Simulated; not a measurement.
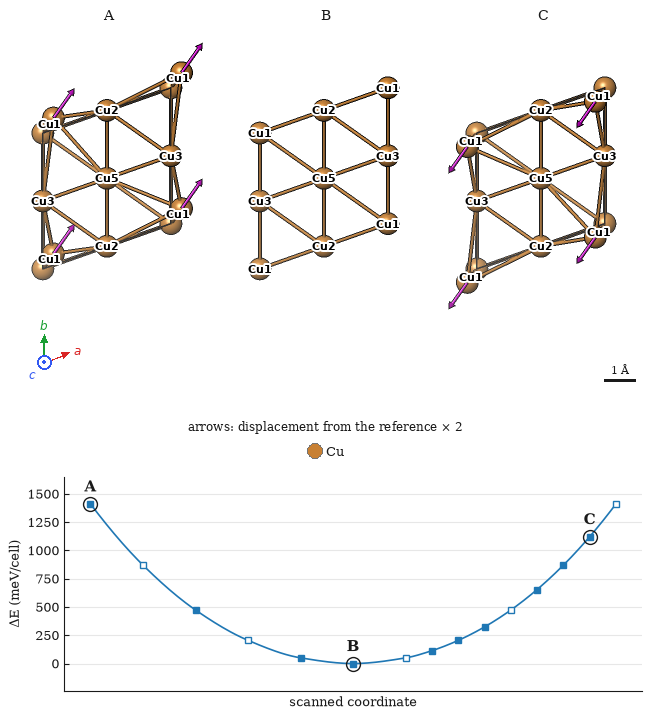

A scan of crystalline Cu (Fm-3m) along one coordinate. Hollow markers are points alike by symmetry, not computed again. A ball-and-stick model of the cell of the calculation, seen along the c axis. Purple arrows: displacements from the reference.

Theory: DFT PBE, scalar-relativistic, plane waves, PAW. Settings: plane-wave cutoff 420 eV; k-point mesh 12 × 12 × 12; occupations gaussian; smearing width 0.15 eV; no spin polarisation. Energies (free energies at the smearing named) are counted from the cell as listed in its source, which wasn't relaxed.

### What is being scanned?

A Cu atom (one in each cell of 8 atoms) is moved towards the nearest copy of atom 8 (Cu) at 3.615 Å, all else fixed. In the frames the displacement is −0.60 Å (A), 0.00 Å (B), 0.54 Å (C). The lowest computed point lies at the displacement 0.00 Å (0 meV/cell). The end points stand at 1412 meV/cell (−0.60 Å) and 1412 meV/cell (0.60 Å). A fit over the points gives a curvature at zero of about 7.1 eV/Å². The well is symmetric. At the highest point the shortest interatomic distance is 2.17 Å, against 2.56 Å in the reference. The distortion takes the space group from Fm-3m to I4mm.

Timing: 10 of the runs behind this (PBE single point; inputs of 8 atoms) needed 5.2 to 90 s of wall time each (median 48 s), on 2 threads of AMD EPYC 9R45 (Zen 5) or Intel Xeon Platinum 8375C (Ice Lake). The hosts were shared with other jobs. The program was a development build.
